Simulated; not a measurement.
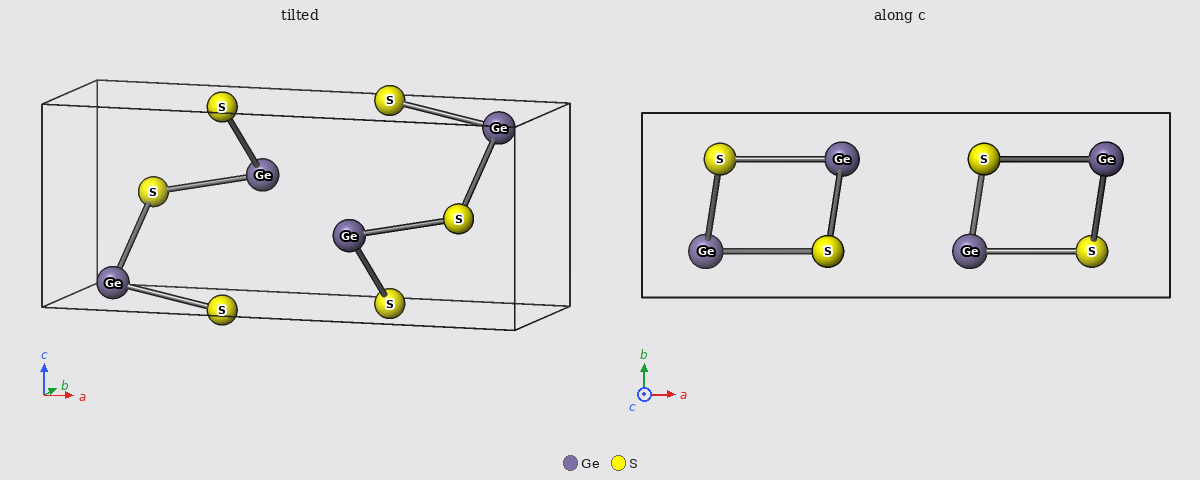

A ball-and-stick rendering, viewed slightly off an axis and along the c axis. The edges of the conventional unit cell are marked. Cell: a = 10.46 Å, b = 3.66 Å, c = 4.31 Å, α = 90.00°, β = 90.00°, γ = 90.00°.

The model is a structure as deposited in the Crystallography Open Database, scaled to 100.6 % of the listed volume; its atoms and cell weren't optimised. It was run through an electronic-structure code as a DFT input.

> What is this?

The structure is one of GeS. It takes space group Pnma (No. 62) on a primitive orthorhombic lattice. The cell comprises 4 formula units: 4 Ge, 4 S. The neighbours of Ge are three S in a trigonal pyramidal arrangement at about 2.5 Å. S is coordinated by three Ge in a trigonal pyramidal arrangement at about 2.5 Å. The contacts within bonding distance build GeS layers parallel to (100).

The numbers come from DFT, PAW plane waves, r2SCAN, using plane waves up to 500 eV, k-points about 0.25 Å⁻¹ apart, Gaussian smearing of 0.042 eV, no spin polarisation.

> Is it conducting or gapped at this level?

A semiconductor at this level, with a gap of 1.15 eV on the k-mesh.

> What are the atomic charges by Bader's partition?

Ge +0.86 e; S -0.86 e.

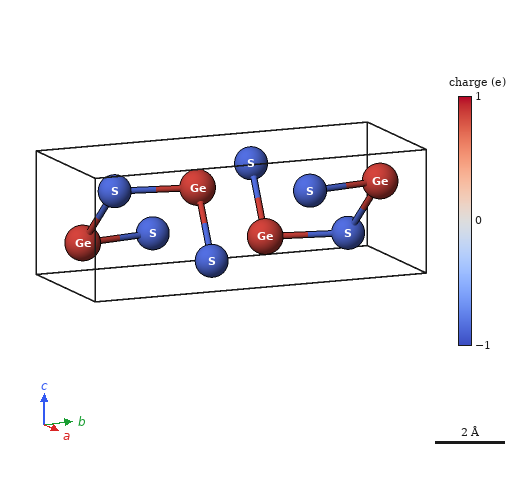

The atoms coloured by those charges. The run's cell of 8 atoms is drawn, so axes and origin can differ from the first picture.

> Is this the optimised geometry for these settings?

No. The largest force is 0.71 eV/Å, on Ge. The pressure is -1.2 GPa, so the cell would contract. The stress isn't hydrostatic: its largest component is 2.2 GPa in size.

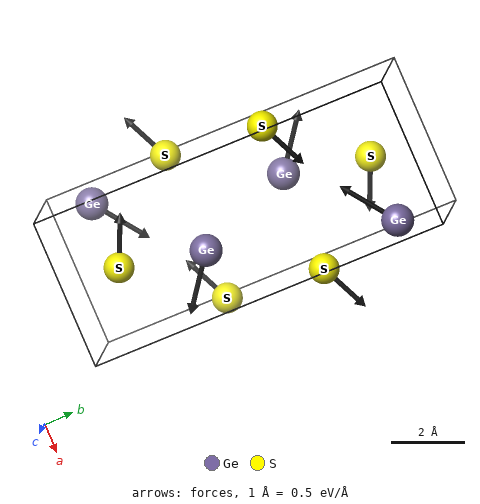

The forces as arrows. The run's cell of 8 atoms is drawn, so axes and origin can differ from the first picture.

Cost: the run behind this (8 atoms in its input) took 1.7 min (wall time) on one thread (processor not recorded). The program was a development build.
